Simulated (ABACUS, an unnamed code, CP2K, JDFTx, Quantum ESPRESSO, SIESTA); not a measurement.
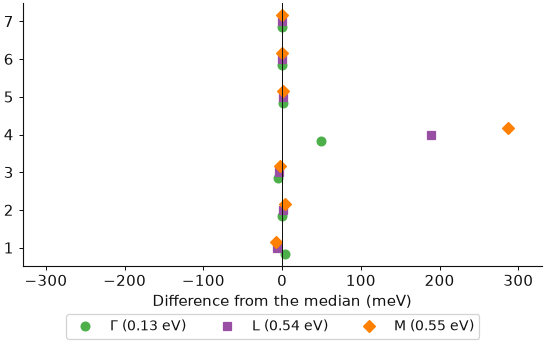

Lowest conduction level at each named k point, counted from the valence-band top at Γ, for hexagonal-diamond (lonsdaleite-type) Ge, space group P6_3/mmc, 4 atoms in the cell; a = 3.998 Å, c = 6.599 Å (hexagonal axes). Seven runs by six programs used PBE (no spin polarisation, no spin-orbit coupling) on the same cell and 8×8×4 k mesh. The plot shows each result less the median of the plane-wave and all-electron runs, which the legend gives.

The programs are ABACUS, the unnamed code, unnamed-code LAPW, CP2K, JDFTx, Quantum ESPRESSO and SIESTA. Which number lies farthest out, and which program is it likely to be?

Answer. Number 4, off by +287 meV at M; it is SIESTA (local basis). The numbers: 1 CP2K; 2 Quantum ESPRESSO; 3 unnamed-code LAPW; 4 SIESTA; 5 the unnamed code; 6 ABACUS; 7 JDFTx.

The plane-wave and all-electron programs (unnamed code, unnamed-code LAPW, Quantum ESPRESSO, ABACUS and JDFTx) agree within 7 meV at these points.

| program | kind | valence electrons | Γ (eV) | L (eV) | M (eV) |
| --- | --- | --- | --- | --- | --- |
| CP2K | local basis | 16 | 0.129 | 0.538 | 0.540 |
| Quantum ESPRESSO | plane waves | 56 | 0.125 | 0.546 | 0.552 |
| unnamed-code LAPW | all-electron | – | 0.121 | 0.541 | 0.546 |
| SIESTA | local basis | 56 | 0.175 | 0.733 | 0.835 |
| unnamed code | plane waves | 56 | 0.126 | 0.545 | 0.550 |
| ABACUS | plane waves | 56 | 0.126 | 0.544 | 0.548 |
| JDFTx | plane waves | 56 | 0.126 | 0.544 | 0.548 |

Settings. POTENTIAL_UZH Ge GTH-PBE-q4; TZVP-MOLOPT-PBE-GTH basis, Fermi-Dirac smearing of 0.05 eV (CP2K 2026.2). SSSP 1.3 efficiency PBE, 748 eV cutoff, Fermi-Dirac smearing of 0.05 eV (Quantum ESPRESSO 7.5). all-electron LAPW, Fermi-Dirac smearing of 0.05 eV (unnamed code). PseudoDojo 0.4 standard (PBE files), DZP (energy shift 0.002 Ry) basis, Fermi-Dirac smearing of 0.05 eV (SIESTA). Unnamed-code PAW, 420 eV cutoff, Fermi-Dirac smearing of 0.05 eV (unnamed code). PseudoDojo NC SR 0.4.1 PBE standard, 1075 eV cutoff, Fermi-Dirac smearing of 0.05 eV (ABACUS 3.10.1). PseudoDojo-SR-PBE-0.5-standard, 1061 eV cutoff, Fermi-Dirac smearing of 0.05 eV (JDFTx).

Spin-orbit coupling is left out, which matters for Ge. LDA, GGA and most meta-GGA functionals understate gaps. This isn't the form of Ge at room conditions, which is diamond. CP2K and SIESTA: the basis of atomic orbitals isn't converged, which shifts gaps and empty levels.

Wall time of the runs with 4 atoms in the input: PBE single point in the unnamed code (2 runs), 3 to 20 s each on 2 threads. The times give a sense of scale. The hosts were shared, so the times are rough. The unnamed code was a development build.
